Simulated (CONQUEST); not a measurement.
## Density-of-states run of In

The run: density-of-states run of In (Im-3m, 2 atoms in the cell). Method and program: Kohn-Sham DFT of a periodic cell, PBE, PseudoDojo NC LDA, no spin polarisation (CONQUEST 1.3).

The structure derives from a Materials Project entry. It belongs to a series of runs on one base structure; here: volume scaled by 1.25.

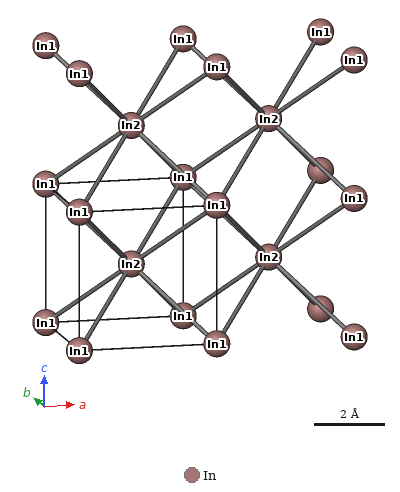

Fig. 1: The structure as given in the input (ball-and-stick view of the cell of the calculation, repeated 2 × 1 × 2, seen slightly off an axis; atoms are numbered from 1 in the order of the input). Near neighbours in the crystal (not all of them lie inside the picture): In has 8 In at 3.51 Å.

**Input file**
```
IO.Title In
IO.Coordinates coords.dat
IO.FractionalAtomicCoords F
IO.Iprint 2
IO.Iprint_init 1
General.NumberOfSpecies 1
General.PseudopotentialType hamann
General.FunctionalType 101
General.DifferentFunctional T
AtomMove.TypeOfRun static
AtomMove.FullStress T
Grid.GridCutoff 80
DM.SolutionMethod diagon
Diag.MPMesh T
Diag.GammaCentred T
Diag.MPMeshX 6
Diag.MPMeshY 6
Diag.MPMeshZ 6
Diag.kT 0.00099223
minE.SCTolerance 1e-6
SC.MaxIters 100
IO.AtomChargeOutput T
IO.writeDOS T
IO.write_proj_DOS T
IO.DumpChargeDensity T
IO.DumpTotPot T
%block ChemicalSpeciesLabel
1 114.820 In
%endblock
```

Command:
```bash
Conquest, then PostProcessCQ with the Process lines added to Conquest_input
```

**Output**
```
Simulation cell dimensions:     7.6643 a0 x     7.6643 a0 x     7.6643 a0

      Atomic coordinates (a0)
         Atom         X         Y         Z  Species
            1    0.0000    0.0000    0.0000        1
            2    3.8322    3.8322    3.8322        1

         Monkhorst-Pack mesh:   6 x   6 x   6 gamma-centred
        This calculation includes non-local pseudopotentials,
         with a maximum core radius of      8.31263461

    Job title: In
    Job to be run: static calculation

    Ground state search:
      Support functions represented with PAO basis
      1:1 PAO to SF mapping
      Non-spin-polarised electrons
      Solving for the K matrix using diagonalisation
      Using Fermi-Dirac smearing

    Integration grid size:     32 x   32 x   32

    Integration grid spacing:  0.240 a0 x 0.240 a0 x 0.240 a0

    Number of species:  1
    --------------------------------------------------------
    |   #  mass (au)  Charge (e)  SF Rad (a0)  NSF  Label  |
    --------------------------------------------------------
    |   1    114.820      13.000        8.622   18  In     |
    --------------------------------------------------------
          SCF tolerance:                 0.00000100
          SCF iterations:               100

    The functional used will be GGA PBE96

           radial cut-off to be used is taken to be max PAO cut-off radius for this species:    8.312635

           greatest ang. mom. for making density from PAOs:  2
    Minimum blocs/proc is      512. Maximum blocs/proc is      512
    set_atom_dens: In set_atomic_density, electrons :      26.000000000000
 matrix_size & matrix_size_padH =           36          36

    Screened ion int: energy:    -101.314422702662 Ha

    new_SC_potl: Starting.  Tolerance:  0.10000E-05

    PulayMixSC: Starting Pulay mixing, A_up =  0.500 A_dn =  0.500
    PulayMixSC: Spin non-polarised calculation.
          Harris-Foulkes Energy            :      -132.970574445246314 Ha
          GroundState Energy (E-(1/2)TS)   :      -132.970653180853219 Ha
          Free Energy (E-TS)               :      -132.970731916460096 Ha
          DFT Total Energy                 :      -132.964831753861858 Ha
          Total number of electrons        :        26.000000000000053
    PulayMixSC: Pulay iteration     1 residual:              0.12238E-02
          Harris-Foulkes Energy            :      -132.967176297628299 Ha
          GroundState Energy (E-(1/2)TS)   :      -132.967254658540327 Ha
          Free Energy (E-TS)               :      -132.967333019452354 Ha
          DFT Total Energy                 :      -132.966954040107112 Ha
          Total number of electrons        :        26.000030075913497
    PulayMixSC: Pulay iteration     2 residual:              0.34466E-03
          Harris-Foulkes Energy            :      -132.967038044551884 Ha
          GroundState Energy (E-(1/2)TS)   :      -132.967116550832003 Ha
          Free Energy (E-TS)               :      -132.967195057112122 Ha
          DFT Total Energy                 :      -132.967035966908441 Ha
          Total number of electrons        :        26.000048735307104
    PulayMixSC: Pulay iteration     3 residual:              0.15965E-03
          Harris-Foulkes Energy            :      -132.967036165138637 Ha
          GroundState Energy (E-(1/2)TS)   :      -132.967114674930116 Ha
          Free Energy (E-TS)               :      -132.967193184721566 Ha
          DFT Total Energy                 :      -132.967036143235703 Ha
          Total number of electrons        :        26.000062621599696
    PulayMixSC: Pulay iteration     4 residual:              0.30199E-05
          Harris-Foulkes Energy            :      -132.967036365253506 Ha
          GroundState Energy (E-(1/2)TS)   :      -132.967114871332086 Ha
          Free Energy (E-TS)               :      -132.967193377410666 Ha
          DFT Total Energy                 :      -132.967036359880296 Ha
          Total number of electrons        :        26.000061330693793
    PulayMixSC: Pulay iteration     5 residual:              0.14985E-05
          Harris-Foulkes Energy            :      -132.967036370924546 Ha
          GroundState Energy (E-(1/2)TS)   :      -132.967114878217558 Ha
          Free Energy (E-TS)               :      -132.967193385510598 Ha
          DFT Total Energy                 :      -132.967036370919999 Ha
          Total number of electrons        :        26.000061819691830
    PulayMixSC: Pulay iteration     6 residual:              0.23528E-07
    PulayMixSC: Reached SCF tolerance of  0.23528E-07 after      6 iterations
      | Number of electrons      =        26.000062
      |* band energy as 2Tr[K.H] =       -15.429248155095500 Ha
      |  screened ion-ion energy =      -101.314422702661830 Ha
      |  Ha correction           =         0.645328367821575 Ha
      |  XC correction           =       -16.868693717019518 Ha
      | GS Energy as E-(1/2)TS   =      -132.967114878217558 Ha
      | Free Energy as E-TS      =      -132.967193385510598 Ha
      |* Harris-Foulkes energy   =      -132.967036370924546 Ha
      |* DFT total energy        =      -132.967036370919999 Ha
      |  estimated accuracy      =        -0.000000000004547 Ha
    get_E_and_F: Change in energy during last step of electronic optimisation: -0.56710E-08

    BIBLIOGRAPHY: Please consider citing the following references in the conquest.bib file

    CONQUEST:         Bowler2002pt, Miyazaki2004, Nakata2020
    Basis:            Bowler2019
    DM:               Bowler:2006xr
    Pseudopotentials: Hamann2013, Bowler2019
    XC functional:    Perdew1996

    Warnings written to file Conquest_warnings; please check
```

**File coords.dat**
```
    7.6643090413     0.0000000000     0.0000000000
    0.0000000000     7.6643090413     0.0000000000
    0.0000000000     0.0000000000     7.6643090413
2
  0.0000000000   0.0000000000   0.0000000000 1 T T T
  3.8321545207   3.8321545207   3.8321545207 1 T T T
```

**File PostProcessCQ.log**
```
CONQUEST charge density conversion and STM image simulation

D. R. Bowler (UCL) and A. Nakata (NIMS)

  Creating projected density of states (pDOS); also generating DOS

  Calculating density of states (DOS)
    Reading k-points from eigenvalues file, not setting from input file
    Fermi level:     -0.15184 Ha   (=    -4.132 eV)
  Reading bands between   -0.100E+13Ha and    0.100E+13Ha
  Bands     1 to    36 were written out by CONQUEST
  DOS lower limit set by user:     -0.95180 Ha
  DOS upper limit set by user:      0.34820 Ha
  Sigma set by user:     0.003000 Ha
  Dividing DOS into   301 bins of width     0.004413 Ha
 iDOS_low is    0.0000000000000000
  DOS between      -0.964 Ha and Ef integrates to       25.999 electrons
  DOS between      -0.964 Ha and       0.360 Ha integrates to       43.826 electrons

  Calculating projected density of states (DOS)
    Resolving in l
    Producing pDOS for all atoms in cell
  Opening block file: hilbert_make_blk.dat
  Original run on        1 processors
  Results of integrating pDOS between      -0.964 and       0.360 Ha (electrons per atom).
       Atom       Total        l=0        l=1        l=2
          1      13.000      1.563      1.252     10.185
          2      13.000      1.563      1.252     10.185
  Integrated pDOS:      25.999 electrons
```

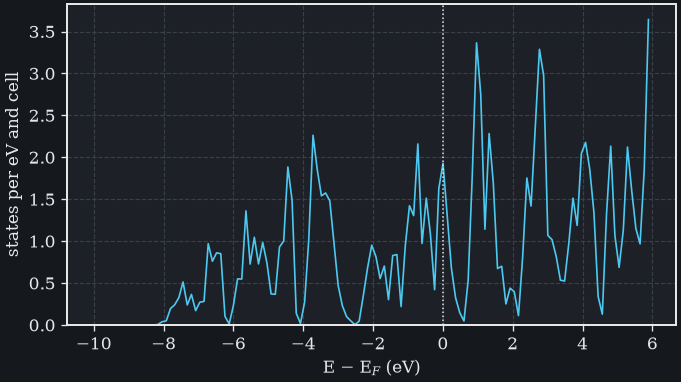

Fig. 2: Density of states from the levels on the mesh of the run, whose fine structure reflects that mesh, with energies from the Fermi level of the run. At the top of the window the curve may fall because the computed bands end.

**Results in brief**

| quantity | value |
| --- | --- |
| outcome | converged |
| space group (tolerance 0.01 Å) | Im-3m (229) |
| electrons treated | 26 |
| free energy | −3618.2217 eV |
| Fermi energy of the self-consistent step | −4.132 eV |
| gap on the k-point mesh | none (metallic) |
| hardware | 1 thread of AMD EPYC (Zen 3), 24 GiB of memory available, shared host |
| wall time | 28 s |
| peak memory | 0.25 GiB |

Further notes kept with the run: read_and_write: Functional in input file differs to pseudopotential but proceeding: 101 -1012. Points of doubt noted for this run: potential of other functional.
